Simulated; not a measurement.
Geometry relaxation, with input and output: W₄HS₈ (part 2 of 3)

Continued. System: W₄HS₈ (slab, 13 atoms in the cell). Method: DFT PBE+D3(BJ), scalar-relativistic, plane waves, PAW, spin-polarised; cutoff 420 eV, 3×3×1 k-mesh, Gaussian smearing of 0.05 eV, collinear spins. The structure derives from an entry of the Crystallography Open Database. The input holds or restrains some coordinates. It belongs to a series of runs on one base structure; here: 1 H a cell, anchor, over a top S site.

Geometry of the input (Å; fractional positions):
```
6.3144  0.0000  0.0000
-3.1572  5.4684  0.0000
0.0000  0.0000  21.1453
S  0.6667  0.3333  0.3783
S  0.6667  0.8333  0.3783
S  0.1667  0.3333  0.3783
S  0.1667  0.8333  0.3783
W  0.3333  0.1667  0.4529
W  0.3333  0.6667  0.4529
W  0.8333  0.1667  0.4529
W  0.8333  0.6667  0.4529
S  0.6667  0.3333  0.5275
S  0.6667  0.8333  0.5275
S  0.1667  0.3333  0.5275
S  0.1667  0.8333  0.5275
H  0.1667  0.8333  0.6249
```

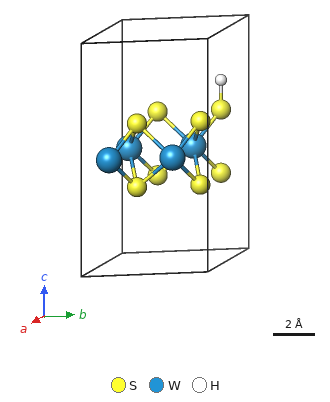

Fig. 1: The geometry at step 9 of the log (ball-and-stick view of the cell of the calculation, with the vacuum cut short, seen slightly off an axis).

**Log, continued**
```
relax step   6: F+E_penalty+E_count = -48783.19928799 eV  Δ(F+E_penalty+E_count) = -1.207e-1 eV  max|allowed force component| = 7.261e-1 eV/Å  Δτ_max = 0.1950 Å  (7 SCF iters, dr2 threshold 1.00e-4 eV, accepted)
SCF 7 converged in 7 iterations: F = -48783.253373 eV  dr2 = 2.37e-6
relax step   7: F+E_penalty+E_count = -48783.25337265 eV  Δ(F+E_penalty+E_count) = -5.408e-2 eV  max|allowed force component| = 6.093e-1 eV/Å  Δτ_max = 0.0727 Å  (7 SCF iters, dr2 threshold 1.00e-4 eV, accepted)
SCF 8 converged in 8 iterations: F = -48783.107322 eV  dr2 = 9.76e-6
relax step   8: F+E_penalty+E_count = -48783.10732225 eV  Δ(F+E_penalty+E_count) = +1.461e-1 eV  max|allowed force component| = 2.791e0 eV/Å  Δτ_max = 0.1944 Å  (8 SCF iters, dr2 threshold 1.00e-4 eV, rejected (line search))
SCF 9 converged in 12 iterations: F = -48783.281104 eV  dr2 = 2.42e-9
relax step   9: F+E_penalty+E_count = -48783.28110402 eV  Δ(F+E_penalty+E_count) = -2.773e-2 eV  max|allowed force component| = 1.880e-1 eV/Å  Δτ_max = 0.0557 Å  (12 SCF iters, accepted)
SCF 10 converged in 7 iterations: F = -48783.283033 eV  dr2 = 5.74e-8
relax step  10: F+E_penalty+E_count = -48783.28303271 eV  Δ(F+E_penalty+E_count) = -1.929e-3 eV  max|allowed force component| = 2.372e-2 eV/Å  Δτ_max = 0.0148 Å  (7 SCF iters, dr2 threshold 3.37e-6 eV, accepted)
iter 1 solved again at ethr=5.46e-11 eV; its pass at ethr=3.10e-3 eV (dr2=5.73e-8 eV) is discarded
SCF iter   1: F=—  HF=-48783.283033 eV  |F-HF|=—  |Δ(HF+E_count)|=         —  Δρ=1.50e-6 (↑1.33e-6 ↓1.50e-6)  dr2=5.74e-8  dr2_m=4.65e-10  M=0.556 μB ∫|m|=0.583 μB  β_m=1.20  ethr=5.46e-11  p=0.109 e·Å  D=2.69e-2 V/Å  ΔV_dip=-0.57 eV  dr2_dipole=2.40e-9  V_vac-E_F(+/−)=3.71/4.28 eV  ⟨swp⟩=1.0  Hψ=960  notcnv=0
efield: sawtooth ramp at fractional position 0.9816 (handed on by an earlier solve), width 0.0400; the density the first Hamiltonian is built on has a dipole p = 0.109 e·Å; the dipole correction subtracts the counter field D = 2.69e-2 V/Å, which shifts the + side's vacuum level by -0.57 eV against the − side's; the planar-averaged density in the ramp window peaks in size at 1.1e-6 e/Å³
preconditioner: auto → Resta (q_TF=auto, 1.975 Å⁻¹)  ε∞=2.9  [insulator: Δε(μ)=0.188 eV  Ē_g=8.497 eV  σ=0.050 eV  W_gap=0.83  n_scr=78 (ndim 8)  ℏωp=11.7 eV  f_vac=0.670  D(μ)=4.71/eV (n_scr^D=6)  ε∞_Penn≈2.9  vacuum switching on, ρ_ref=5.2e-3 e/Å³]
spin=Collinear: Resta preconditioning applied to the charge; magnetization (m = ρ↑ − ρ↓) channel mixes plain (no charge-response kernel on spin).
SCF iter   2: F=-48783.283033 eV  HF=-48783.283033 eV  |F-HF|=2.77e-8  |Δ(HF+E_count)|=   2.12e-8  Δρ=1.06e-6 (↑1.06e-6 ↓1.04e-6)  dr2=3.01e-8  dr2_m=1.33e-11  M=0.556 μB ∫|m|=0.583 μB  ethr=5.46e-11  p=0.109 e·Å  D=2.69e-2 V/Å  ΔV_dip=-0.57 eV  dr2_dipole=2.87e-11  V_vac-E_F(+/−)=3.71/4.28 eV  ⟨swp⟩=9.7  Hψ=2589  notcnv=0
SCF 11 converged in 2 iterations: F = -48783.283033 eV  dr2 = 3.01e-8
relax step  11: F+E_penalty+E_count = -48783.28303273 eV  Δ(F+E_penalty+E_count) = -1.131e-8 eV  max|allowed force component| = 2.370e-2 eV/Å  Δτ_max = 0.0000 Å  (2 SCF iters, accepted)
```

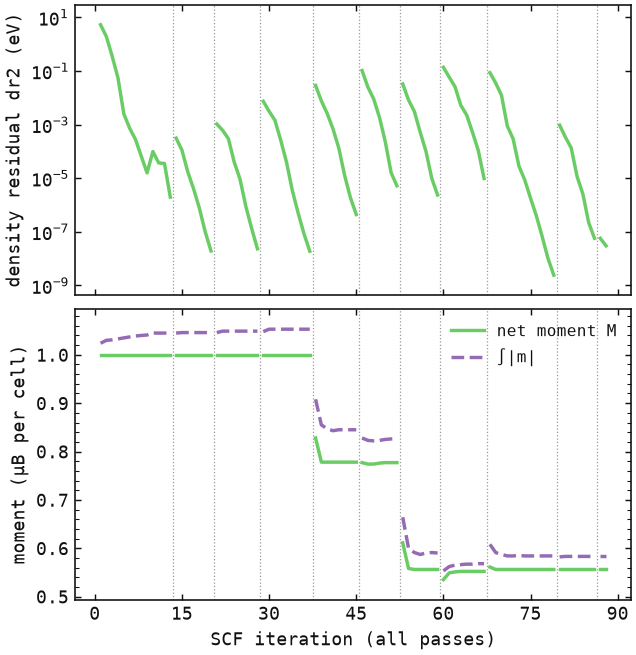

Fig. 2: Convergence of the self-consistent field: density residual dr2 and magnetic moment against the SCF iteration. The dotted lines part the SCF passes of the relaxation: geometry steps, rejected trials and re-solves on a re-selected basis. The 11 passes take 2 to 13 iterations each, 88 in all. The net moment goes from 1.0 to 0.6 μB per cell.

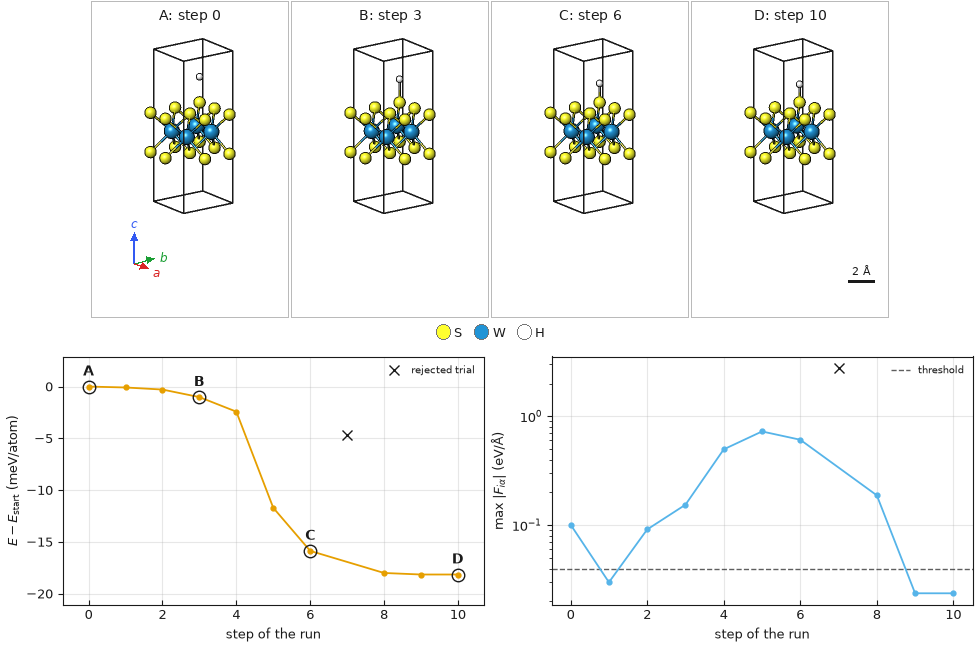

Fig. 3: Frames of the restrained relaxation (ball-and-stick view of the cell of the calculation, with the vacuum cut short, with bonded neighbours outside it, seen slightly off an axis) above the curves, on which the letters mark them (the first geometry is step 0 here and step 1 in the log).

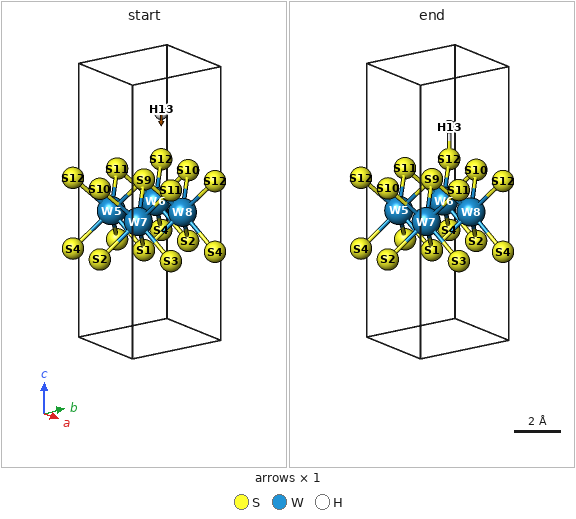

Fig. 4: Before (left) and after (right) the restrained relaxation, at one scale (ball-and-stick view of the cell of the calculation, with the vacuum cut short, with bonded neighbours outside it, seen slightly off an axis). The orange arrows give the displacements, at true length. After 10 geometry steps the energy has fallen by 18.2 meV per atom. The largest force component left free by the constraints goes from 0.1 to 0.024 eV/Å. The line search rejected the trial step at point 7 (counted from 0) and went back. H13 moves most: 0.60 Å. By element the largest moves are H 0.60 Å, W 0.03 Å, S 0.02 Å. The cell doesn't change. Among the contacts that change: S12–H13 2.060 → 1.452 Å, W5–S12 2.410 → 2.384 Å, S1–W5 2.410 → 2.429 Å, S4–W5 2.410 → 2.399 Å. New near contacts form: S12–H13 (2.06 → 1.45 Å). (Atoms are counted from 1 in the order of the input.)

```
WARN: The output density's exchange-correlation potential varies sharply where the density is thin. Do not read a vacuum level from v_tot or v_xc, or from such a field of the output density. On a cell that repeats whose density bears no net charge and no dipole along the vacuum's axis use v_es (v_loc + v_h of the components); under efield.dipole_correction with no amplitude use v_es + v_field, which holds any external_charges[].barrier, or the levels of the report's work_function block, which leave it out; under a non-zero efield.amplitude the vacuum is tilted and has no level; on a cell that repeats and bears such a dipole with no correction it is tilted too, and efield.dipole_correction with no amplitude gives each side of its ramp a level where efield: is served; in a cell that repeats whose density bears a net charge (total_charge, or a fill off its count) it is curved and has none; of a slab under crystal.periodic whose density bears no net charge use v_es, which has a level on each side, short of where the two are joined; of another it falls or rises all the way out and has none; of a slab beside external_charges read slab_vacuum_level instead, which it has where they leave it neutral. The grid or the basis barely resolves most such structure, and the values can differ between equally converged runs; as a rule a tighter scf.convergence.dr2_threshold does not remove it. Where the density itself ripples (under the LDA too) a higher basis.ecutwfc lessens it. The files hold the spikes' plane waves up to the density's cutoff. Files: v_tot_of_output_density and the like, and their columns of v_z.tsv (output.write_potential); v_xc_of_output_density and the like, and their columns of v_comp_z.tsv (output.write_potential_components). Measured: with its Gaussian average of σ = 0.25 Å subtracted twice, the exchange-correlation potential is over 0.1 eV at 44 of the grid points where the equally averaged density (valence and model cores) is under 1e-3 e/Å³, and 0.263 eV at the most among them, at an averaged density of 2.7e-9 e/Å³. The input density's (outcome.potential() and, of a run that writes arrays, v_tot and v_xc) is over 0.1 eV, so measured, at 20 points of its own thin density, 0.145 eV at the most. See output.write_potential in the manual, Limitations
SCF converged after 2 iterations
Stability not checked: this state was not tested for a lower state beside it, because the mixer in use, unlike msr1, does not test its closes by its own steps (another_mixer; see scf.mixing.algorithm and scf.lower_state_search)
Magnetization: 0.5555 μB (52.7778 up, 52.2222 down)
Absolute magnetization: 0.5828 μB (∫|ρ↑−ρ↓|, with the PAW one-centre terms)
Spin contamination: 0.0021 ħ² per cell (⟨S²⟩ above its minimum at these occupations)
Per-site moments (μB) at R_I (Å): [(0.0024654302774020634, 0.9948805521712106), (0.0024654302774020647, 0.9948805521712112), (0.002465430277402079, 0.9948805521712112), (0.014952357335753085, 0.9895396561351709), (0.050494851032428, 0.9833722569535857), (0.05049485103242802, 0.9833722569535854), (0.01180698690188517, 0.9948805521712106), (0.05049485103242801, 0.9833722569535854), (0.016349419583049626, 0.9956734720215054), (0.01634941958304972, 0.995673472021506), (0.016349419583049668, 0.995673472021506), (0.019064684302975272, 0.598915514383948), (0.05367247073590592, 0.598915514383948)]
Free energy (F): -48783.283033 eV
Harris-Foulkes:  -48783.283033 eV  (|F-HF|=2.77e-8)
Internal energy: -48783.277143 eV  (E = F + TS)
E sigma→0 (E₀):  -48783.280088 eV
Entropy (-TS):   -0.005890 eV (-0.453 meV/atom)
Fermi energy:    0.934836 eV
Dipole field:    D = 0.026945 V/Å  (p = 0.108724 e·Å, saw-weighted, corrected)
Work function:   Φ+ = 3.7068 eV   Φ− = 4.2765 eV
Levels:          The Fermi level and band energies are counted from a zero that moves with the ramp; work functions are not
--- Per-component energies (eV) ---
  E_band       = -1969.262741
  E_kinetic    = 2680.564640
  E_local      = -69507.384511  (includes V_loc(G=0)·N_el)
  E_nonlocal   = 230.935293
  E_hartree    = 33418.211083
  E_xc         = -1857.273960
  E_vxc        = -1671.259243  (∫ρ·V_xc dr)
  E_paw        = -39053.286556  (= ΣΔE_a)
  E_vpaw       = -541.343322  (= ΣTr[D̂ρ^β])
  E_aug_tail   = -0.001346  (compensation charges beyond the density's cutoff)
  E_efield     = 0.001465  (sawtooth field / dipole correction)
  E_vefield    = 2.810705  (∫n·V_field dr)
  E_ewald      = 25308.761057
  E_disp       = -3.804307  (pairwise vdW)
  E_smearing   = -0.005890  (= −TS)
  E_closure    = 0.000000  (closes the sum)
  Σ components = -48783.283033   (vs F -48783.283033, Δ=0.00e0)
--- Forces (eV/Å), atoms counted from 1 ---
  atom   1  S     -0.11930579     0.06888123     0.19127267
  atom   2  S      0.00000000    -0.13776246     0.19127267
  atom   3  S      0.11930579     0.06888123     0.19127267
  atom   4  S     -0.00000000     0.00000000    -0.57650536
  atom   5  W      0.00000000    -0.00412640     0.00300708
  atom   6  W     -0.00357357     0.00206320     0.00300708
  atom   7  W      0.00000000     0.00000000     0.00118198
  atom   8  W      0.00357357     0.00206320     0.00300708
  atom   9  S      0.00010348    -0.00005975     0.00102122
  atom  10  S      0.00000000     0.00011949     0.00102122
  atom  11  S     -0.00010348    -0.00005975     0.00102122
  atom  12  S      0.00000000    -0.00000000     0.01318599
  atom  13  H     -0.00000000    -0.00000000    -0.02370194
  max |Σ_I F_I| component: 6.36e-5 eV/Å
--- Band table (eV; the first three rows and the last of 6) ---
  k-point 0 ↑: bands = ["-74.5260", "-74.5038", "-74.4928", "-74.4928", "-38.9959", "-38.9959", "-38.9931", "-38.8367", "-38.7870", "-38.7870", "-38.7719", "-38.7164", "-38.7090", "-38.7090", "-38.6234", "-38.6234", "-15.6978", "-14.4164", "-13.6339", "-13.1990", "-13.1990", "-13.0663", "-12.9672", "-12.9672", "-8.2099", "-7.2855", "-7.2855", "-7.0748", "-6.4051", "-5.9580", "-5.9580", "-5.6343", "-5.0448", "-5.0448", "-4.2388", "-4.1068", "-4.1068", "-3.9252", "-3.4055", "-3.4055", "-2.8248", "-2.8187", "-2.8187", "-2.2026", "-2.2026", "-1.8589", "-1.8589", "-1.8268", "-1.8210", "-1.5956", "-1.5956", "-0.9888", "2.1859", "2.1859", "2.2200", "2.3290", "2.3290", "2.4048", "2.4048", "2.4215", "2.6746", "2.6746", "2.7355", "3.2227", "3.2227", "3.6582"]
  k-point 1 ↑: bands = ["-74.5240", "-74.5032", "-74.4954", "-74.4928", "-38.9518", "-38.9504", "-38.9099", "-38.8187", "-38.8042", "-38.7910", "-38.7771", "-38.7569", "-38.7557", "-38.7060", "-38.6930", "-38.6424", "-15.3588", "-14.4055", "-13.7727", "-13.4831", "-13.2253", "-13.2249", "-13.0269", "-12.9487", "-8.0100", "-6.7804", "-6.6190", "-6.4321", "-6.0668", "-5.9710", "-5.8868", "-5.2099", "-5.0222", "-4.8564", "-4.5189", "-4.3794", "-4.1812", "-3.9960", "-3.7007", "-3.6606", "-3.4011", "-3.2298", "-3.0078", "-2.7660", "-2.6452", "-2.6451", "-2.1949", "-2.1532", "-1.9071", "-1.3210", "-1.2572", "-1.1540", "0.9006", "1.7213", "1.8843", "1.9161", "1.9499", "2.1321", "2.1577", "2.6271", "2.7541", "2.8633", "2.9073", "2.9723", "2.9949", "3.2791"]
  k-point 2 ↑: bands = ["-74.5230", "-74.5017", "-74.4985", "-74.4923", "-38.9078", "-38.8757", "-38.8646", "-38.8418", "-38.8414", "-38.8017", "-38.7918", "-38.7792", "-38.7746", "-38.7064", "-38.7013", "-38.6748", "-15.1185", "-14.1882", "-14.1490", "-13.6885", "-13.3213", "-13.3202", "-12.9944", "-12.7941", "-7.9068", "-6.5169", "-6.1797", "-5.9258", "-5.9118", "-5.7301", "-5.3007", "-5.2552", "-5.1170", "-4.8591", "-4.7298", "-4.6206", "-4.5572", "-4.2578", "-4.1101", "-4.0973", "-3.9676", "-3.4354", "-3.0004", "-2.8766", "-2.7754", "-2.5160", "-2.0852", "-2.0176", "-1.5610", "-1.5548", "-1.5063", "-0.6156", "0.5877", "1.1240", "1.3165", "1.3931", "1.9497", "2.1463", "2.1622", "2.2775", "2.3200", "2.3980", "2.5506", "2.8907", "3.6250", "3.8062"]
  k-point 2 ↓: bands = ["-74.5155", "-74.4704", "-74.4673", "-74.4613", "-38.8721", "-38.8556", "-38.8167", "-38.8152", "-38.7900", "-38.7871", "-38.7617", "-38.7485", "-38.7468", "-38.6827", "-38.6673", "-38.6114", "-15.0398", "-14.1764", "-14.1359", "-13.6646", "-13.3083", "-13.3081", "-12.9720", "-12.7855", "-7.7455", "-6.4883", "-6.1465", "-5.9087", "-5.8978", "-5.6983", "-5.2700", "-5.2371", "-5.0852", "-4.8324", "-4.6957", "-4.6055", "-4.5397", "-4.2291", "-4.0925", "-4.0700", "-3.9480", "-3.4043", "-2.9705", "-2.8425", "-2.7573", "-2.4792", "-2.0665", "-2.0067", "-1.5346", "-1.5252", "-1.4472", "-0.5645", "0.7668", "1.1893", "1.3386", "1.4249", "2.0094", "2.1822", "2.2395", "2.3062", "2.3516", "2.4167", "2.5758", "2.9800", "3.6971", "3.8400"]
--- Relaxed structure (11 steps of the walk, 10 accepted, 0 SCFs on fresh bases) ---
  F+E_penalty+E_count = -48783.28303273 eV   max|allowed force component| = 2.370e-2 eV/Å
  atoms:
    - { symbol: S, position: [0.6666666666666665, 0.3333333333333332, 0.3783352624] }
    - { symbol: S, position: [0.6666666666666665, 0.8333333333333333, 0.3783352624] }
    - { symbol: S, position: [0.1666666666666666, 0.3333333333333332, 0.3783352624] }
    - { symbol: S, position: [0.16666666666666666, 0.8333333333333333, 0.3783352624] }
    - { symbol: W, position: [0.33087227605241465, 0.16174455210482924, 0.45354876749194717] }
    - { symbol: W, position: [0.3308722760524147, 0.6691277239475855, 0.45354876749194717] }
    - { symbol: W, position: [0.8333333333333331, 0.16666666666666666, 0.45302486215092364] }
    - { symbol: W, position: [0.8382554478951706, 0.6691277239475855, 0.45354876749194717] }
    - { symbol: S, position: [0.6673704041786184, 0.3326295958213815, 0.5282704914032944] }
    - { symbol: S, position: [0.6673704041786183, 0.8347408083572367, 0.5282704914032944] }
    - { symbol: S, position: [0.1652591916427632, 0.3326295958213815, 0.5282704914032944] }
    - { symbol: S, position: [0.16666666666666666, 0.8333333333333333, 0.527691462975026] }
    - { symbol: H, position: [0.16666666666666666, 0.8333333333333333, 0.5963553594388404] }
--- Löwdin populations: 13 sites ---
  site symbol       q [e]    m [muB]
     0      S      6.1123     0.0030
     1      S      6.1123     0.0030
     2      S      6.1123     0.0030
     3      S      6.1019     0.0204
     4      W     13.5623     0.0754
     5      W     13.5623     0.0754
     6      W     13.5369     0.0181
     7      W     13.5623     0.0754
     8      S      6.1623     0.0242
     9      S      6.1623     0.0242
    10      S      6.1623     0.0242
    11      S      5.8831     0.0599
    12      H      0.9488     0.1237
  spilling = 0.009701 (of n_electrons = 105.000000)
```

The PBE+D3(BJ) relaxation behind this (13 atoms in its input) took 35 s (wall time) on 4 threads of AMD EPYC 9R45 (Zen 5), with a peak memory of 1.5 GiB. The command was `dft run input.yaml --threads 4 --pin off --max-ram 10240MiB --backend cpu --events-out ev --progress --plain --runs-dir out`. The host was shared, and the program was a development build.
